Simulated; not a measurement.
```
Cu N
1.0
     3.94182    0.00000    0.00000
     0.00000    3.94182    0.00000
     0.00000    0.00000    3.94182
Cu N
3 1
Direct
  0.50000 0.00000 0.00000
  0.00000 0.50000 0.00000
  0.00000 0.00000 0.50000
  0.00000 0.00000 0.00000
```

Space group Pm-3m; changed on purpose from its base cell (equal strain along all axes, cell held, atoms relaxed: +3.0 %); computed pressure about −8 GPa in this cell; computed without spin polarisation.

Theory: DFT PBE, scalar-relativistic, plane waves, PAW.

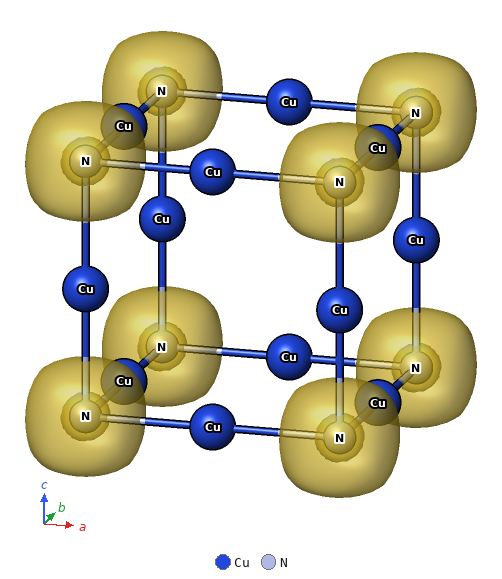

Cu$_{3}$N. Isosurface of the ELF at 0.55 (yellow), seen slightly off an axis. Only the valence region is drawn (cores and ρ < 0.01 e/Å³ removed). Sticks mark near contacts.

Core electrons are frozen (PAW), and the valence fields are smoothed inside the atomic spheres.

> Identify the bonds, lone pairs and shells in this picture.

The ELF exceeds this value in one region wrapped around N (its valence shell), counted in one cell of 4 atoms. Regions shared between cells count once.

Values along some short contacts:
Cu–N (1.97 Å): the ELF peaks at about 0.80 in the valence shell of N, 0.6 Å from its nucleus, and is about 0.30 at the midpoint.

> Does the calculation give a band gap?

It is gapped, with a Kohn–Sham gap of 0.50 eV on the k-point mesh (the band edges may lie off the mesh, which would make the gap smaller).

The PBE single point behind this (4 atoms in its input) took 7.9 s of wall time on one thread of Arm Neoverse V2, with a peak memory of 0.37 GiB. Launch command: `dft run input.yaml --threads 1 --pin off --max-ram 2560MiB --backend cpu --events-out ev --progress --plain --runs-dir out`. The host was shared, so the time is rough. The program was a development build.
